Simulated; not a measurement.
# Calculations on Al$_{3}$Cu

Part 1: Relaxation

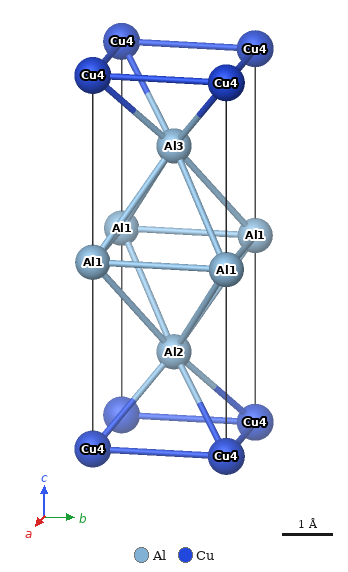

A crystal of Al$_{3}$Cu (set up in P4/mmm), before the relaxation. Style: ball-and-stick. Shown: the cell of the calculation, slightly off an axis.

Case: biaxial strain in the a-b plane of -2.0 %; c and atoms relaxed.

Computed with DFT PBE, scalar-relativistic, plane waves, PAW.

The input:
```yaml
crystal:
  lattice:
    - [2.7469192217, 0.0, 0.0]
    - [0.0, 2.7469192217, 0.0]
    - [0.0, 0.0, 7.7679082535]
  atoms:
    - { symbol: Al, position: [0.0, 0.0, 0.5] }
    - { symbol: Al, position: [0.5, 0.5, 0.2244699562] }
    - { symbol: Al, position: [0.5, 0.5, 0.7755300438] }
    - { symbol: Cu, position: [0.0, 0.0, 0.0] }
basis:
  ecutwfc: 420
kpoints:
  mp_grid: { grid: [18, 18, 8] }
hamiltonian:
  xc: pbe
scf:
  occupations: { method: gaussian, width: 0.1 }
output:
  forces: true
  stress: true
  eigenvalues: true
relax:
  adjacent_minimum: "off"
  f_tol: 0.008
  max_steps: 40
  cell: { stress_tol: 0.015, fix: [a, b, gamma] }
```

Run as
```bash
dft run input.yaml --threads 1 --pin off --max-ram 2560MiB --backend cpu --events-out ev --progress --plain --runs-dir out
```

Where does the relaxation end?

Answer. The energy falls by 1.2 meV per cell of the calculation in 3 accepted moves (4 points after the start). Largest force component: 0.052 eV/Å at the start, 0.00026 eV/Å at the end. The pressure goes from 2.92 to 3.29 GPa. The SCF was repeated once at an unchanged geometry on a basis and grid sized afresh for the cell, which shifted the energy by 0.1 meV per cell of the calculation at most. The largest moves relative to the cell, 0.008 Å, are those of Al2 and Al3. Al2 goes along +c. Cu stays in place. The volume changes by −0.4 %, with a = b unchanged at 2.747 Å, c 7.768 → 7.734 Å (−0.4 %). Near-neighbour distances that change, for instance: Al1–Al2 2.890 → 2.877 Å. The space group stays P4/mmm (No. 123).

Part 2: Relaxation

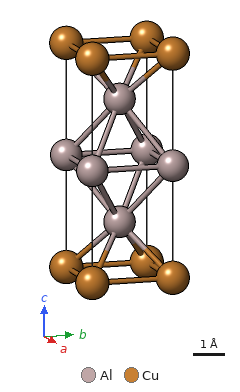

Starting structure of a crystal of Al3Cu (set up in P4/mmm). The picture is a ball-and-stick view of the cell of the calculation, seen slightly off an axis.

Method: DFT PBE, scalar-relativistic, plane waves, PAW.

Input file:
```yaml
crystal:
  lattice:
    - [2.7784054294, 0.0, 0.0]
    - [0.0, 2.7784054294, 0.0]
    - [0.0, 0.0, 7.51340341]
  atoms:
    - { symbol: Al, position: [0.0, 0.0, 0.5] }
    - { symbol: Al, position: [0.5, 0.5, 0.22611551] }
    - { symbol: Al, position: [0.5, 0.5, 0.77388449] }
    - { symbol: Cu, position: [0.0, 0.0, 0.0] }
basis:
  ecutwfc: 420
kpoints:
  mp_grid: { grid: [16, 16, 6] }
hamiltonian:
  xc: pbe
scf:
  occupations: { method: gaussian, width: 0.1 }
output:
  forces: true
  stress: true
  eigenvalues: true
relax:
  adjacent_minimum: "off"
  f_tol: 0.005
  max_steps: 80
  cell: { stress_tol: 0.05 }
```

Command:
```bash
dft run input.yaml --threads 1 --pin off --max-ram 2560MiB --backend cpu --events-out ev --progress --plain --runs-dir out
```

Question: What does the optimiser find from here?

Answer: Over 3 accepted moves (4 points after the start) the energy falls by 7.6 meV per atom. Largest force component: 0.079 eV/Å at the start, under 0.0001 eV/Å at the end. Pressure: 3.84 GPa at the start and 0.02 GPa at the end. At 1 point the geometry stayed and the basis and grid were re-selected for the new cell (energy shift of 0.3 meV per atom at most each time). The largest moves relative to the cell, 0.026 Å, are those of Al2 and Al3. Al3 goes along +c. Cu stays in place. The drawn cell changes as follows: a = b 2.778 → 2.803 Å (+0.9 %), c 7.513 → 7.676 Å (+2.2 %); the volume changes by +4.0 %. Some distances before and after: Al1–Al2 2.845 → 2.908 Å, Al1–Al1 2.778 → 2.803 Å, Cu4–Cu4 2.778 → 2.803 Å, Al2–Cu4 2.597 → 2.618 Å. The space group stays P4/mmm (No. 123). Cost: 49 s on 1 thread of Arm Neoverse V2 (shared host), peak memory 0.45 GiB.

The end point in the same view:

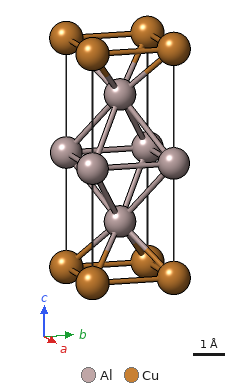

Part 3: Series

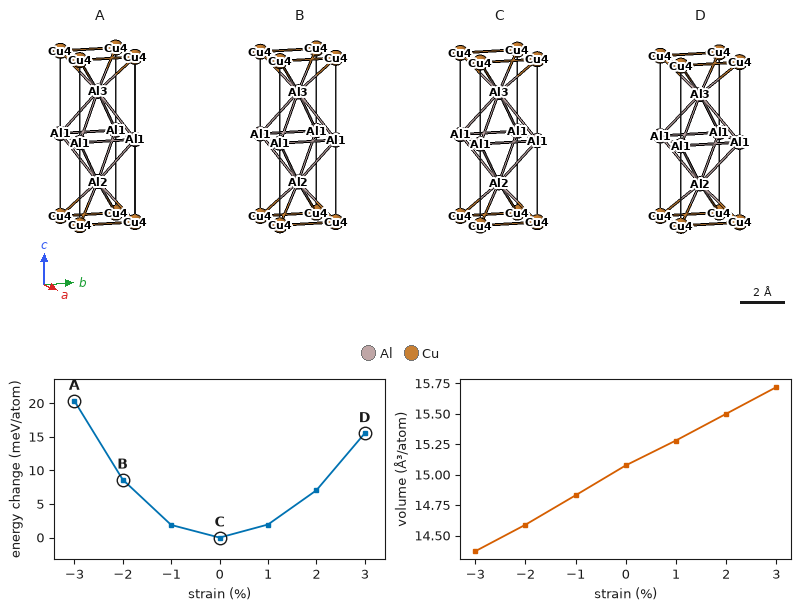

Members of a series of calculations on a crystal of Al3Cu (set up in P4/mmm), marked on the first curve. A ball-and-stick model of the cell of the calculation, seen slightly off an axis.

All numbers below come from DFT PBE, scalar-relativistic, plane waves, PAW. (plane-wave cutoff 420 eV; k-point mesh 18 × 18 × 8; occupations gaussian; smearing width 0.1 eV; no spin polarisation)

> Which kind of strain is it, and how does the structure respond?

Biaxial strain in the a–b plane, c and atoms relaxed. A (strain −3.0 %): energy change 20.4 meV/atom, volume 14.37 Å³ per atom. B (strain −2.0 %): energy change 8.6 meV/atom, volume 14.59 Å³ per atom. C (strain 0.0 %): energy change 0.0 meV/atom, volume 15.08 Å³ per atom. D (strain 3.0 %): energy change 15.5 meV/atom, volume 15.72 Å³ per atom. The rest compares A with D. The volume changes by +9.4 %, with a = b 2.719 → 2.887 Å (+6.2 %), c 7.776 → 7.543 Å (−3.0 %). Among the bonded contacts that change: Cu–Cu 2.719 → 2.887 Å, Al–Al 2.719 → 2.887 Å, Al–Al 2.867 → 2.933 Å.
